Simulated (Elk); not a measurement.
# RbAu (Pm-3m) in Elk: reference runs

Reference runs on RbAu: the cell as given and a disturbed copy.

Program: Elk 11.2.3 (patched build). These are calculated values, not measurements. Logs are shortened: lines on timing, memory, paths and dates and some standing lists are left out, and cuts for length are marked.

### Step 1. Starting point

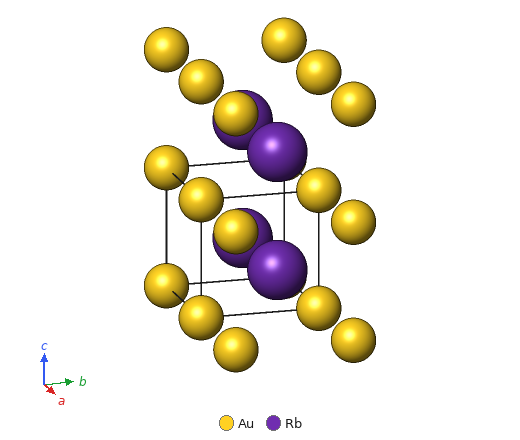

The structure, seen slightly off an axis (gold amber, rubidium purple).

### Step 2. Single point, PBE

Contents of elk.in:

```
tasks
  0
  33
  43
  53

xctype
  20

rgkmax
  10.0

gmaxvr
  20.0

lmaxapw
  10

lmaxo
  8

nrmtscf
  1.5

nxlo
  2

lorbcnd
  .true.

nempty
  8

epspot
  1e-06

epsengy
  1e-05

maxscl
  120

stype
  3

swidth
  0.001837466

tforce
  .true.

plot3d
  0 0 0
  1 0 0
  0 1 0
  0 0 1
  21 21 21

tshift
  .false.

sppath
  './'

avec
  7.74409765872 0.00000000000 0.00000000000
  0.00000000000 7.74409765872 0.00000000000
  0.00000000000 0.00000000000 7.74409765872

atoms
  2
  'Au.in'
  1
  0.0000000000 0.0000000000 0.0000000000   0.000 0.000 0.000
  'Rb.in'
  1
  0.5000000000 0.5000000000 0.5000000000   0.000 0.000 0.000

ngridk
  7 7 7
```

Contents of Au.in:

```
 'Au'                                       : spsymb
 'gold'                                     : spname
  -79.0000                                  : spzn
   359048.0562                              : spmass
  0.225018E-06    2.8000    44.0868    700    : rminsp, rmt, rmaxsp, nrmt
  22                                        : nstsp
   1   0   1   2.00000  T                   : nsp, lsp, ksp, occsp, spcore
   2   0   1   2.00000  T
   2   1   1   2.00000  T
   2   1   2   4.00000  T
   3   0   1   2.00000  T
   3   1   1   2.00000  T
   3   1   2   4.00000  T
   3   2   2   4.00000  T
   3   2   3   6.00000  T
   4   0   1   2.00000  T
   4   1   1   2.00000  T
   4   1   2   4.00000  T
   4   2   2   4.00000  T
   4   2   3   6.00000  T
   4   3   3   6.00000  F
   4   3   4   8.00000  F
   5   0   1   2.00000  T
   5   1   1   2.00000  F
   5   1   2   4.00000  F
   5   2   2   4.00000  F
   5   2   3   6.00000  F
   6   0   1   1.00000  F
   1                                        : apword
    0.1500   0  F                           : apwe0, apwdm, apwve
   0                                        : nlx
   7                                        : nlorb
   0   2                                    : lorbl, lorbord
    0.1500   0  F                           : lorbe0, lorbdm, lorbve
    0.1500   1  F
   1   2                                    : lorbl, lorbord
    0.1500   0  F                           : lorbe0, lorbdm, lorbve
    0.1500   1  F
   2   2                                    : lorbl, lorbord
    0.1500   0  F                           : lorbe0, lorbdm, lorbve
    0.1500   1  F
   3   2                                    : lorbl, lorbord
    0.1500   0  F                           : lorbe0, lorbdm, lorbve
    0.1500   1  F
   3   2                                    : lorbl, lorbord
    0.1500   0  F                           : lorbe0, lorbdm, lorbve
   -2.9275   0  T
   1   2                                    : lorbl, lorbord
    0.1500   0  F                           : lorbe0, lorbdm, lorbve
   -2.0422   0  T
   2   2                                    : lorbl, lorbord
    0.1500   0  F                           : lorbe0, lorbdm, lorbve
   -0.2406   0  T
```

Contents of Rb.in:

```
 'Rb'                                       : spsymb
 'rubidium'                                 : spname
  -37.0000                                  : spzn
   155798.2686                              : spmass
  0.328798E-06    2.6000    62.8187    600    : rminsp, rmt, rmaxsp, nrmt
  13                                        : nstsp
   1   0   1   2.00000  T                   : nsp, lsp, ksp, occsp, spcore
   2   0   1   2.00000  T
   2   1   1   2.00000  T
   2   1   2   4.00000  T
   3   0   1   2.00000  T
   3   1   1   2.00000  T
   3   1   2   4.00000  T
   3   2   2   4.00000  T
   3   2   3   6.00000  T
   4   0   1   2.00000  F
   4   1   1   2.00000  F
   4   1   2   4.00000  F
   5   0   1   1.00000  F
   1                                        : apword
    0.1500   0  F                           : apwe0, apwdm, apwve
   0                                        : nlx
  5    : nlorb
   0   2                                    : lorbl, lorbord
    0.1500   0  F                           : lorbe0, lorbdm, lorbve
    0.1500   1  F
   1   2                                    : lorbl, lorbord
    0.1500   0  F                           : lorbe0, lorbdm, lorbve
    0.1500   1  F
   0   2                                    : lorbl, lorbord
    0.1500   0  F                           : lorbe0, lorbdm, lorbve
   -1.1744   0  T
   1   2                                    : lorbl, lorbord
    0.1500   0  F                           : lorbe0, lorbdm, lorbve
   -0.5784   0  T
   2   2
    0.3000   0  F
    0.3000   1  F
```

Potentials or basis: APW+lo converged.

Run with:

```console
$ OMP_NUM_THREADS=2 elk
```

INFO.OUT:

```text
┌─────────────────────────┐
│ Elk code version 11.2.3 │
└─────────────────────────┘

All units are atomic (Hartree, Bohr, etc.)

┌─────────────────────────────────────────────────┐
│ Ground-state run starting from atomic densities │
└─────────────────────────────────────────────────┘

Lattice vectors :
   7.744097659       0.000000000       0.000000000
   0.000000000       7.744097659       0.000000000
   0.000000000       0.000000000       7.744097659

Reciprocal lattice vectors :
  0.8113515072       0.000000000       0.000000000
   0.000000000      0.8113515072       0.000000000
   0.000000000       0.000000000      0.8113515072

Unit cell volume      :    464.4216566
Brillouin zone volume :   0.5341056126

Muffin-tin inner radius fraction :   0.1000000000E-01

Nuclei treated as point charges

Species : 1 (Au)
 parameters loaded from : Au.in
 name : gold
 nuclear charge    :   -79.00000000
 electronic charge :    79.00000000
 atomic mass :    359048.0562
 muffin-tin radius :    2.800000000
 number of radial points in muffin-tin :   1049
 inner part over the whole radius :   0.9883614221E-02
 number on inner part of muffin-tin    :    760
 approximate nuclear radius :   0.1033733540E-03
 number of mesh points to nuclear radius :    410
 atomic positions (lattice), magnetic fields (Cartesian) :
  1 :   0.00000000  0.00000000  0.00000000    0.00000000  0.00000000  0.00000000

Species : 2 (Rb)
 parameters loaded from : Rb.in
 name : rubidium
 nuclear charge    :   -37.00000000
 electronic charge :    37.00000000
 atomic mass :    155798.2686
 muffin-tin radius :    2.600000000
 number of radial points in muffin-tin :    897
 inner part over the whole radius :   0.9876633234E-02
 number on inner part of muffin-tin    :    643
 approximate nuclear radius :   0.7999050501E-04
 number of mesh points to nuclear radius :    326
 atomic positions (lattice), magnetic fields (Cartesian) :
  1 :   0.50000000  0.50000000  0.50000000    0.00000000  0.00000000  0.00000000

Total number of atoms per unit cell :    2
Total muffin-tin volume :    165.5744992
 ratio of muffin-tin to unit cell volume :   0.3565176103

Spin treatment :
 spin-unpolarised

Number of Bravais lattice symmetries :   48
Number of crystal symmetries         :   48
Crystal has inversion symmetry
Real symmetric eigensolver will be used

k-point grid :      7     7     7
k-point offset :    0.000000000       0.000000000       0.000000000
k-point set is reduced with full crystal symmetry group
Total number of k-points :       20
[... 89 lines left out ...]
  species : 2 (Rb)
   atom 1                    :    35.35957703     (  0.9229410472E-04)
 total in muffin-tins        :    113.3627538
 total calculated charge     :    115.9998263
 total charge                :    116.0000000
 error                       :   0.1736585738E-03

┌─────────────────┐
│ Loop number : 2 │
└─────────────────┘

Energies :
 Fermi                       :     0.78487756557155E-02
 sum of occupied eigenvalues :     -13485.293591486
 electron kinetic            :      24949.812294636
 core electron kinetic       :      24032.659003893
 Coulomb                     :     -46513.735534155
 Coulomb potential           :     -37825.530940764
 nuclear-nuclear             :     -1696.7729913659
 electron-nuclear            :     -51833.119326546
 Madelung                    :     -27600.970063773
 xc potential                :     -609.57494535820
 exchange                    :     -459.50960254837
 correlation                 :     -6.6459921451249
 electron entropic           :    -0.70984809449815E-07
 total energy                :     -22030.078834284
[... 9 lines left out ...]
Charges :
 core                        :    76.00000000
 valence                     :    40.00000000
 interstitial                :    2.633437374
 muffin-tins (core leakage)
  species : 1 (Au)
   atom 1                    :    78.00662688     (  0.1022081972E-03)
  species : 2 (Rb)
   atom 1                    :    35.35993575     (  0.9227276185E-04)
 total in muffin-tins        :    113.3665626
 total calculated charge     :    115.9998265
 total charge                :    116.0000000
 error                       :   0.1735320978E-03

RMS change in Kohn-Sham potential (target) :   0.1459416789     (  0.1000000000E-05)
Absolute change in total energy (target)   :   0.2993949023     (  0.1000000000E-04)

[... 14 loops left out; their totals and residuals stand in TOTENERGY.OUT and RMSDVS.OUT ...]

┌──────────────────┐
│ Loop number : 17 │
└──────────────────┘

Energies :
 Fermi                       :     0.13438920926346
 sum of occupied eigenvalues :     -13474.538584442
 electron kinetic            :      24954.096378396
 core electron kinetic       :      24032.655498282
 Coulomb                     :     -46517.124190591
 Coulomb potential           :     -37818.926963111
 nuclear-nuclear             :     -1696.7729913659
 electron-nuclear            :     -51845.658139615
 Madelung                    :     -27607.660709035
 xc potential                :     -609.70799972645
 exchange                    :     -459.74271468923
 correlation                 :     -6.6498814271461
 electron entropic           :    -0.27971949540320E-07
 total energy                :     -22029.420408340
[... 9 lines left out ...]
Charges :
 core                        :    76.00000000
 valence                     :    40.00000000
 interstitial                :    2.472219404
 muffin-tins (core leakage)
  species : 1 (Au)
   atom 1                    :    78.11787404     (  0.9766390994E-04)
  species : 2 (Rb)
   atom 1                    :    35.40990656     (  0.9193274069E-04)
 total in muffin-tins        :    113.5277806
 total calculated charge     :    115.9998291
 total charge                :    116.0000000
 error                       :   0.1709282999E-03

RMS change in Kohn-Sham potential (target) :   0.7044357279E-08 (  0.1000000000E-05)
Absolute change in total energy (target)   :   0.4736262781E-05 (  0.1000000000E-04)

Convergence targets achieved

┌──────────────────┐
│ Loop number : 18 │
└──────────────────┘

Energies :
 Fermi                       :     0.13438920979780
 sum of occupied eigenvalues :     -13474.538584326
 electron kinetic            :      24954.096378491
 core electron kinetic       :      24032.655498385
 Coulomb                     :     -46517.124190588
 Coulomb potential           :     -37818.926963141
 nuclear-nuclear             :     -1696.7729913659
 electron-nuclear            :     -51845.658139561
 Madelung                    :     -27607.660709017
 xc potential                :     -609.70799967558
 exchange                    :     -459.74271468785
 correlation                 :     -6.6498814271928
 electron entropic           :    -0.27971951769445E-07
 total energy                :     -22029.420408240
[... 9 lines left out ...]
Charges :
 core                        :    76.00000000
 valence                     :    40.00000000
 interstitial                :    2.472219406
 muffin-tins (core leakage)
  species : 1 (Au)
   atom 1                    :    78.11787404     (  0.9766391094E-04)
  species : 2 (Rb)
   atom 1                    :    35.40990656     (  0.9193273721E-04)
 total in muffin-tins        :    113.5277806
 total calculated charge     :    115.9998291
 total charge                :    116.0000000
 error                       :   0.1709283010E-03

┌──────────────────────────────┐
│ Self-consistent loop stopped │
└──────────────────────────────┘

Wrote STATE.OUT

Warning : forces can be off the total's slope at a low rgkmax or by a GGA

Forces :
 species :    1 (Au)
  atom :    1
   Hellmann-Feynman          :    -0.00000000    0.00000000    0.00000000
   IBS                       :     0.00000000   -0.00000000    0.00000000
   total force               :     0.00000000    0.00000000    0.00000000
   total magnitude           :     0.00000000
 species :    2 (Rb)
  atom :    1
   Hellmann-Feynman          :    -0.00000000    0.00000000    0.00000000
   IBS                       :     0.00000000   -0.00000000    0.00000000
   total force               :    -0.00000000   -0.00000000    0.00000000
   total magnitude           :     0.00000000
```

It took 55 s on 2 threads of Arm Neoverse V2, shared host; peak memory 0.24 GiB.

What came out:

```yaml
Free_energy: -599451.0675 eV
Band_gap_on_the_k_mesh: 1.11 eV, indirect (least direct gap 2.35 eV)
```

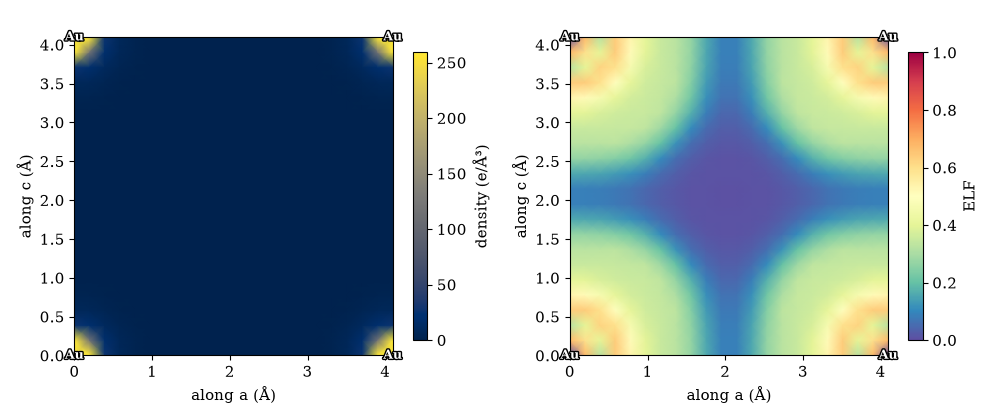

Density (left) and ELF (right) in the ac plane at y = 0.000 (fractional), which holds Au. Only atoms in the plane are labelled; the density scale stops at 259.08 e/Å³.

Caveat: spin-orbit coupling is left out, which moves the levels of the heavy elements; an odd mesh through Γ misses points on the zone boundary, where band edges often lie; forces at this basis size can be off by some per cent.

### Step 3. Single point, PBE (atoms moved at random, drawn with an rms of 0.05 Å)

Contents of elk.in:

```
tasks
  0

xctype
  20

rgkmax
  10.0

gmaxvr
  20.0

lmaxapw
  10

lmaxo
  10

nrmtscf
  1.5

nxlo
  2

lorbcnd
  .true.

nempty
  8

epspot
  1e-06

epsengy
  1e-05

maxscl
  120

stype
  3

swidth
  0.001837466

tforce
  .true.

sppath
  './'

avec
  7.74409765872 0.00000000000 0.00000000000
  0.00000000000 7.74409765872 0.00000000000
  0.00000000000 0.00000000000 7.74409765872

atoms
  2
  'Au.in'
  1
  0.0004550000 0.0009110000 -0.0010160000   0.000 0.000 0.000
  'Rb.in'
  1
  0.4988870000 0.5020040000 0.4906010000   0.000 0.000 0.000

ngridk
  7 7 7
```

Au.in is that of step 2.

Rb.in is that of step 2.

Potentials or basis: APW+lo converged.

Run with:

```console
$ OMP_NUM_THREADS=2 elk
```

Run time: 22 min. Hardware: 2 threads of Arm Neoverse V2, shared host; peak memory 0.46 GiB.

It converged, with:

```
Free energy            : -599451.0668 eV
Largest force          : 0.038 eV/Å
Band gap on the k mesh : 1.11 eV, indirect (least direct gap 2.35 eV)
```

Forces in eV/Å, atoms in the order of the input:
```
Au  -0.007  0.005 -0.037
Rb   0.007 -0.005  0.037
```

Levels at points of the mesh, in eV from the valence-band top:
```tsv
k point	band 16	band 17	band 18	band 19	band 20	band 21	band 22	band 23	band 24
(0.00, 0.00, 0.00)	-2.52	-2.52	-2.02	-2.02	-2.02	5.21	5.22	6.87	6.87
```

Caveat: spin-orbit coupling is left out, which moves the levels of the heavy elements; an odd mesh through Γ misses points on the zone boundary, where band edges often lie; forces at this basis size can be off by some per cent.
